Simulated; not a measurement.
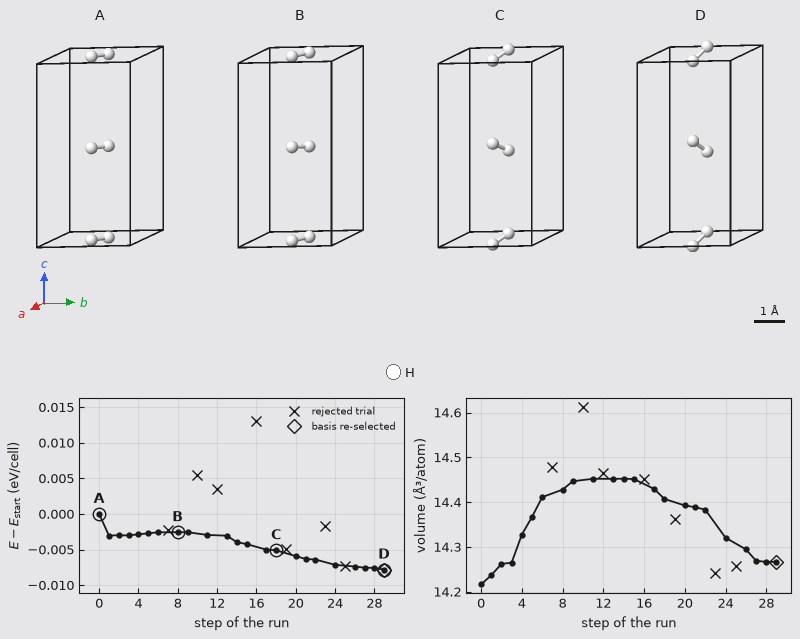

Frames of a relaxation of solid H (set up in Cmcm), marked on the history of the run. Style: ball-and-stick. Shown: the cell of the calculation, slightly off an axis.

Level of theory: DFT PBE+D3(BJ), scalar-relativistic, plane waves, PAW. Settings: plane-wave cutoff 420 eV; k-point mesh 8 × 8 × 4; occupations gaussian; smearing width 0.02 eV; no spin polarisation; cell and atoms relaxed; force threshold 0.02 eV/Å; at most 70 steps.

> What happens along the run?

After 21 accepted moves (29 points after the start) the energy has fallen by 7.8 meV per cell of the calculation. Largest force component: 0.33 eV/Å at the start, 0.0076 eV/Å at the end. The pressure goes from 0.48 to −0.01 GPa. The line search rejected the trial steps at points 7, 10, 12, 16, 19, 23, 25 of the run, counted from 0. At 1 point the geometry stayed and the basis and grid were re-selected for the new cell (energy shift of 0.2 meV per cell of the calculation at most each time). The largest moves relative to the cell, 0.22 Å, are those of H atoms. Cell: a = b 3.191 → 3.175 Å (−0.5 %), c 6.314 → 6.364 Å (+0.8 %), γ 117.8° → 117.1°. Volume +0.4 %. Among the contacts that change: H–H 0.741 → 0.751 Å. The space group stays Cmcm (No. 63). Cost: 19 s on 2 threads of Arm Neoverse V2, with other jobs on the host, peak memory 0.3 GiB. Energy changes below include the shifts from bases selected anew. From step 0 to 8: H atoms move most (0.03 Å), volume +1.5 %, energy −2.6 meV per cell of the calculation. From step 8 to 18: H atoms move most (0.13 Å), volume −0.1 %, energy −2.5 meV per cell of the calculation. From step 18 to 29: H atoms move most (0.07 Å), volume −1.0 %, energy −2.7 meV per cell of the calculation.

```tsv
step	E − E(0), meV/atom	largest force component, eV/Å	pressure, GPa	volume, Å³/atom	note
0	0.00	0.3321	0.48	14.216	
1	-0.76	0.0269	0.06	14.237	
2	-0.75	0.0008	0.02	14.262	
3	-0.75	0.0114	0.04	14.265	
4	-0.71	0.0050	0.02	14.327	
5	-0.68	0.0059	0.00	14.367	
6	-0.64	0.0245	-0.03	14.411	
7	-0.56	0.0912	-0.13	14.478	rejected
8	-0.64	0.0261	-0.04	14.428	
9	-0.64	0.0362	-0.05	14.447	
10	1.36	0.5055	-0.76	14.613	rejected
11	-0.74	0.0057	0.00	14.452	
12	0.86	0.4795	-0.73	14.466	rejected
13	-0.76	0.0286	0.03	14.452	
14	-0.99	0.0143	-0.03	14.452	
15	-1.06	0.0174	0.02	14.452	
16	3.25	0.6653	-1.09	14.452	rejected
17	-1.25	0.0230	0.03	14.429	
18	-1.28	0.1387	0.20	14.407	
19	-1.23	0.2091	-0.36	14.363	rejected
20	-1.48	0.0828	0.12	14.393	
21	-1.58	0.0150	0.02	14.389	
22	-1.60	0.0151	0.02	14.383	
23	-0.41	0.3362	-0.60	14.242	rejected
24	-1.78	0.0054	-0.01	14.321	
25	-1.82	0.0830	-0.14	14.257	rejected
26	-1.84	0.0032	0.00	14.295	
27	-1.89	0.0163	-0.02	14.269	
28	-1.89	0.0073	-0.01	14.267	
29	-1.95	0.0076	-0.01	14.267	same geometry, new basis
```
